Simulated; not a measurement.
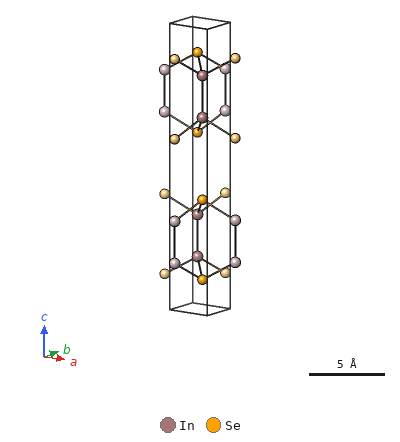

Figure 1. The input geometry of run 1 (ball-and-stick view of the cell of the calculation, seen slightly off an axis; neighbours outside the cell are drawn fainter). An atom can appear more than once, as a periodic image. Near neighbours in the periodic cell (some may lie outside the picture): In has 1 In at 2.83 Å and 3 Se at 2.68 Å; Se has 3 In at 2.68 Å.

## InSe: a changed input and its effect

System: InSe (P6₃/mmc, 8 atoms in the cell).
Method of run 1: DFT, PBE, plane waves, PAW, no spin polarisation.

The structure comes from a database or a generator, so it may or may not be a known phase. Text and figures count atoms from 1; the logs count them from 0 in places.

## The input, run 1
```yaml
crystal:
  lattice:
    - [4.0893034543, 0.0, 0.0]
    - [-2.0446517271, 3.5414406752, 0.0]
    - [0.0, 0.0, 19.2425931294]
  atoms:
    - { symbol: In, position: [0.3333333333, 0.6666666667, 0.1765384776] }
    - { symbol: In, position: [0.6666666667, 0.3333333333, 0.6765384776] }
    - { symbol: In, position: [0.3333333333, 0.6666666667, 0.3234615224] }
    - { symbol: In, position: [0.6666666667, 0.3333333333, 0.8234615224] }
    - { symbol: Se, position: [0.3333333333, 0.6666666667, 0.6104023886] }
    - { symbol: Se, position: [0.6666666667, 0.3333333333, 0.1104023886] }
    - { symbol: Se, position: [0.3333333333, 0.6666666667, 0.8895976114] }
    - { symbol: Se, position: [0.6666666667, 0.3333333333, 0.3895976114] }
basis:
  ecutwfc: 420
kpoints:
  mp_grid: { grid: [12, 12, 2] }
hamiltonian:
  xc: pbe
scf:
  occupations: { method: gaussian, width: 0.02 }
  n_extra_bands: 2
output:
  forces: true
  eigenvalues: true
  stress: true
```

Launched with:
```bash
dft run input.yaml --threads 1 --pin off --max-ram 2560MiB --backend cpu --events-out ev --progress --plain --runs-dir out
```

Hardware: 1 thread of Intel Xeon @ 2.50GHz (Skylake/Cascade Lake), 128 GiB of memory available, shared host.

## Output, shortened to warnings, some set-up lines, iterations and results (run 1)
```
Basis set: ecut = 420 eV, 5405 PW (Γ), exchange–correlation on 60×60×270 points (8 copies of the dense FFT grid, shifted against one another)
Symmetry: 24 space group operations
k-points: 38 of 288
Initial density: superposition of atomic densities (neutral atoms: chi_scale 0, normalization atom), corrected by the library's trained network
[...]
SCF iter   1: F=—  HF=-44271.904032 eV  |F-HF|=—  |Δ(HF+E_count)|=         —  Δρ=1.78e-3  dr2=1.22e-2  ethr=1.77e-3  ⟨swp⟩=6.1  Hψ=9721  notcnv=0
SCF iter   2: F=—  HF=-44271.900789 eV  |F-HF|=—  |Δ(HF+E_count)|=   3.24e-3  Δρ=8.22e-4  dr2=2.40e-3  ethr=1.05e-5  ⟨swp⟩=2.0  Hψ=4447  notcnv=0
SCF iter   3: F=—  HF=-44271.900929 eV  |F-HF|=—  |Δ(HF+E_count)|=   1.40e-4  Δρ=2.88e-4  dr2=4.05e-4  ethr=2.07e-6  ⟨swp⟩=2.4  Hψ=3537  notcnv=0
SCF iter   4: F=—  HF=-44271.901025 eV  |F-HF|=—  |Δ(HF+E_count)|=   9.53e-5  Δρ=8.96e-5  dr2=3.29e-5  ethr=3.49e-7  ⟨swp⟩=2.0  Hψ=2964  notcnv=0
SCF iter   5: F=—  HF=-44271.901122 eV  |F-HF|=—  |Δ(HF+E_count)|=   9.76e-5  Δρ=2.10e-5  dr2=2.08e-6  ethr=2.84e-8  ⟨swp⟩=2.0  Hψ=2908  notcnv=0
SCF iter   6: F=—  HF=-44271.901125 eV  |F-HF|=—  |Δ(HF+E_count)|=   2.46e-6  Δρ=1.05e-5  dr2=2.78e-7  ethr=1.79e-9  ⟨swp⟩=2.0  Hψ=3724  notcnv=0
SCF iter   7: F=-44271.901125 eV  HF=-44271.901125 eV  |F-HF|=8.16e-8  |Δ(HF+E_count)|=   2.26e-7  Δρ=2.38e-6  dr2=2.07e-8  ethr=8.62e-11  ⟨swp⟩=4.5  Hψ=8840  notcnv=0
SCF 1 converged in 7 iterations: F = -44271.901125 eV  dr2 = 2.07e-8
SCF converged after 7 iterations
Free energy (F): -44271.901125 eV
Harris-Foulkes:  -44271.901125 eV  (|F-HF|=8.16e-8)
Internal energy: -44271.901125 eV  (E = F + TS)
E sigma→0 (E₀):  -44271.901125 eV
Fermi energy:    5.271121 eV
--- Per-component energies (eV) ---
  E_band       = -2049.267828
  E_kinetic    = 1440.948784
  E_local      = -18229.857282  (includes V_loc(G=0)·N_el)
  E_nonlocal   = -914.012585
  E_hartree    = 8389.238462
  E_xc         = -1275.204584
  E_vxc        = -785.877092  (∫ρ·V_xc dr)
  E_paw        = -24265.658787  (= ΣΔE_a)
  E_vpaw       = -338.945734  (= ΣTr[D̂ρ^β])
  E_aug_tail   = -0.002311  (compensation charges beyond the density's cutoff)
  E_ewald      = -9417.352821
  E_smearing   = -0.000000  (= −TS)
  E_closure    = -0.000000  (closes the sum)
  Σ components = -44271.901125   (vs F -44271.901125, Δ=0.00e0)
--- Forces (eV/Å), atoms counted from 1 ---
  atom   1  In     0.00000000    -0.00000000     0.00177856
  atom   2  In    -0.00000000     0.00000000     0.00177856
  atom   3  In     0.00000000    -0.00000000    -0.00177856
  atom   4  In    -0.00000000     0.00000000    -0.00177856
  atom   5  Se     0.00000000    -0.00000000     0.00037429
  atom   6  Se    -0.00000000     0.00000000     0.00037429
  atom   7  Se     0.00000000    -0.00000000    -0.00037429
  atom   8  Se    -0.00000000     0.00000000    -0.00037429
  max |Σ_I F_I| component: 2.31e-17 eV/Å
--- Stress (GPa, compression-positive) ---
       -0.067531       0.000000       0.000000
        0.000000      -0.067531      -0.000000
        0.000000      -0.000000      -0.067317
  P = ⅓ Tr σ = -0.0675 GPa (-0.675 kbar)
```

For run 2 the input was changed thus:
```diff
-    - [4.0893034543, 0.0, 0.0]
-    - [-2.0446517271, 3.5414406752, 0.0]
-    - [0.0, 0.0, 19.2425931294]
+    - [4.0894933836, 0.0, 0.0]
+    - [-2.0447466918, 3.5416051588, 0.0]
+    - [0.0, 0.0, 19.8012176125]
-    - { symbol: In, position: [0.3333333333, 0.6666666667, 0.1765384776] }
-    - { symbol: In, position: [0.6666666667, 0.3333333333, 0.6765384776] }
-    - { symbol: In, position: [0.3333333333, 0.6666666667, 0.3234615224] }
-    - { symbol: In, position: [0.6666666667, 0.3333333333, 0.8234615224] }
-    - { symbol: Se, position: [0.3333333333, 0.6666666667, 0.6104023886] }
-    - { symbol: Se, position: [0.6666666667, 0.3333333333, 0.1104023886] }
-    - { symbol: Se, position: [0.3333333333, 0.6666666667, 0.8895976114] }
-    - { symbol: Se, position: [0.6666666667, 0.3333333333, 0.3895976114] }
+    - { symbol: In, position: [0.3333333333, 0.6666666667, 0.1786127685] }
+    - { symbol: In, position: [0.6666666667, 0.3333333333, 0.6786127685] }
+    - { symbol: In, position: [0.3333333333, 0.6666666667, 0.3213872315] }
+    - { symbol: In, position: [0.6666666667, 0.3333333333, 0.8213872315] }
+    - { symbol: Se, position: [0.3333333333, 0.6666666667, 0.6143424333] }
+    - { symbol: Se, position: [0.6666666667, 0.3333333333, 0.1143424333] }
+    - { symbol: Se, position: [0.3333333333, 0.6666666667, 0.8856575667] }
+    - { symbol: Se, position: [0.6666666667, 0.3333333333, 0.3856575667] }
+  xc_grid: 2
-  n_extra_bands: 2
```

How does run 2 compare with run 1?

With the same functional and potentials, run 2 lies 0.42 meV per atom higher (other lines of the input change too). The gap on the mesh goes from 0.91 to 1.02 eV. The volume per atom goes from 34.83 to 35.85 Å³. The number of SCF iterations is the same. The plane waves at Γ go from 5405 to 5563.

## Output, shortened to warnings, some set-up lines, iterations and results (run 2)
```
Basis set: ecut = 420 eV, 5563 PW (Γ), exchange–correlation on 60×60×270 points (8 copies of the dense FFT grid, shifted against one another)
Symmetry: 24 space group operations
k-points: 38 of 288
Initial density: superposition of atomic densities (neutral atoms: chi_scale 0, normalization atom), corrected by the library's trained network
[...]
SCF iter   1: F=—  HF=-44271.901957 eV  |F-HF|=—  |Δ(HF+E_count)|=         —  Δρ=1.95e-3  dr2=1.95e-2  ethr=1.77e-3  ⟨swp⟩=6.1  Hψ=10264  notcnv=0  defer=1
SCF iter   2: F=—  HF=-44271.897205 eV  |F-HF|=—  |Δ(HF+E_count)|=   4.75e-3  Δρ=8.17e-4  dr2=2.62e-3  ethr=1.68e-5  ⟨swp⟩=2.0  Hψ=4682  notcnv=0  defer=290
SCF iter   3: F=—  HF=-44271.897357 eV  |F-HF|=—  |Δ(HF+E_count)|=   1.51e-4  Δρ=4.10e-4  dr2=6.39e-4  ethr=2.25e-6  ⟨swp⟩=2.7  Hψ=3709  notcnv=0  defer=176
SCF iter   4: F=—  HF=-44271.897635 eV  |F-HF|=—  |Δ(HF+E_count)|=   2.78e-4  Δρ=7.94e-5  dr2=2.32e-5  ethr=5.51e-7  ⟨swp⟩=2.0  Hψ=3074  notcnv=0  defer=176
SCF iter   5: F=—  HF=-44271.897732 eV  |F-HF|=—  |Δ(HF+E_count)|=   9.68e-5  Δρ=2.22e-5  dr2=2.16e-6  ethr=2.00e-8  ⟨swp⟩=2.0  Hψ=3814  notcnv=0  defer=176
SCF iter   6: F=—  HF=-44271.897733 eV  |F-HF|=—  |Δ(HF+E_count)|=   1.98e-6  Δρ=7.93e-6  dr2=1.75e-7  ethr=1.86e-9  ⟨swp⟩=2.0  Hψ=3814  notcnv=0  defer=176
SCF iter   7: F=-44271.897734 eV  HF=-44271.897734 eV  |F-HF|=2.38e-8  |Δ(HF+E_count)|=   2.46e-7  Δρ=1.79e-6  dr2=8.52e-9  ethr=8.62e-11  ⟨swp⟩=8.6  Hψ=10128  notcnv=0
SCF 1 converged in 7 iterations: F = -44271.897734 eV  dr2 = 8.52e-9
SCF converged after 7 iterations
Free energy (F): -44271.897734 eV
Harris-Foulkes:  -44271.897734 eV  (|F-HF|=2.38e-8)
Internal energy: -44271.897734 eV  (E = F + TS)
E sigma→0 (E₀):  -44271.897734 eV
Fermi energy:    4.965537 eV
--- Per-component energies (eV) ---
  E_band       = -2083.667735
  E_kinetic    = 1440.919063
  E_local      = -18952.032415  (includes V_loc(G=0)·N_el)
  E_nonlocal   = -914.013704
  E_hartree    = 8733.126624
  E_xc         = -1275.173926
  E_vxc        = -785.834400  (∫ρ·V_xc dr)
  E_paw        = -24265.665806  (= ΣΔE_a)
  E_vpaw       = -338.958432  (= ΣTr[D̂ρ^β])
  E_aug_tail   = -0.002319  (compensation charges beyond the density's cutoff)
  E_ewald      = -9039.055250
  E_smearing   = -0.000000  (= −TS)
  E_closure    = 0.000000  (closes the sum)
  Σ components = -44271.897734   (vs F -44271.897734, Δ=0.00e0)
--- Forces (eV/Å), atoms counted from 1 ---
  atom   1  In    -0.00000000    -0.00000000     0.00162148
  atom   2  In    -0.00000000     0.00000000     0.00162148
  atom   3  In     0.00000000    -0.00000000    -0.00162148
  atom   4  In     0.00000000     0.00000000    -0.00162148
  atom   5  Se    -0.00000000    -0.00000000    -0.00009292
  atom   6  Se     0.00000000     0.00000000    -0.00009292
  atom   7  Se    -0.00000000    -0.00000000     0.00009292
  atom   8  Se     0.00000000     0.00000000     0.00009292
  max |Σ_I F_I| component: 2.31e-18 eV/Å
--- Stress (GPa, compression-positive) ---
       -0.082082       0.000000       0.000000
        0.000000      -0.082082       0.000000
        0.000000       0.000000      -0.075669
  P = ⅓ Tr σ = -0.0799 GPa (-0.799 kbar)
```

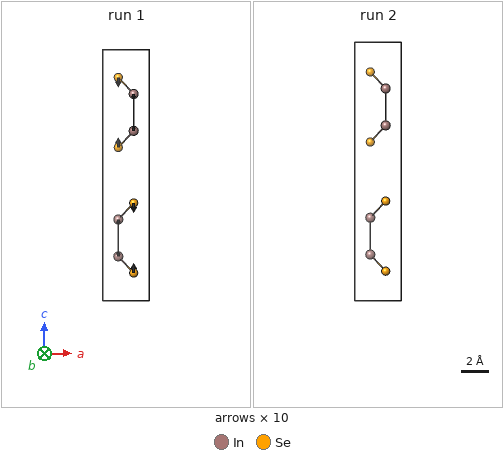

Figure 2. The two input geometries at one scale (ball-and-stick view of the cell of the calculation, along the b axis). The black arrows on the first give the shifts of the atoms relative to the cell, with their mean removed, magnified 10 times. The largest moves relative to the cell, 0.078 Å, are those of Se atoms. By element the largest moves are Se 0.078 Å, In 0.041 Å. (The mean shift of all atoms is removed.) The volume changes by +2.9 %, with a = b stay at 4.089 Å, c 19.243 → 19.801 Å (+2.9 %).

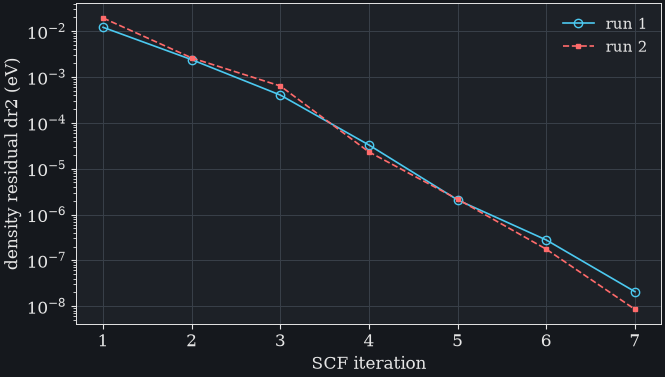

Figure 3. Convergence of the two runs: density residual dr2 against the SCF iteration. Run 1 takes 7 iterations in all, and run 2 takes 7.

## The two runs side by side

| quantity | run 1 | run 2 |
| --- | --- | --- |
| outcome | converged | converged |
| free energy per atom (eV) | −5533.9876 | −5533.9872 |
| gap on the mesh (eV) | 0.91 | 1.02 |
| pressure (GPa) | −0.07 | −0.08 |
| volume per atom (Å³) | 34.83 | 35.85 |
| largest force (eV/Å) | 0.002 | 0.002 |
| SCF iterations | 7 | 7 |
| irreducible k-points | 38 | 38 |
| plane waves at Γ | 5405 | 5563 |
| wall time (shared host) | 35 s | 33 s |
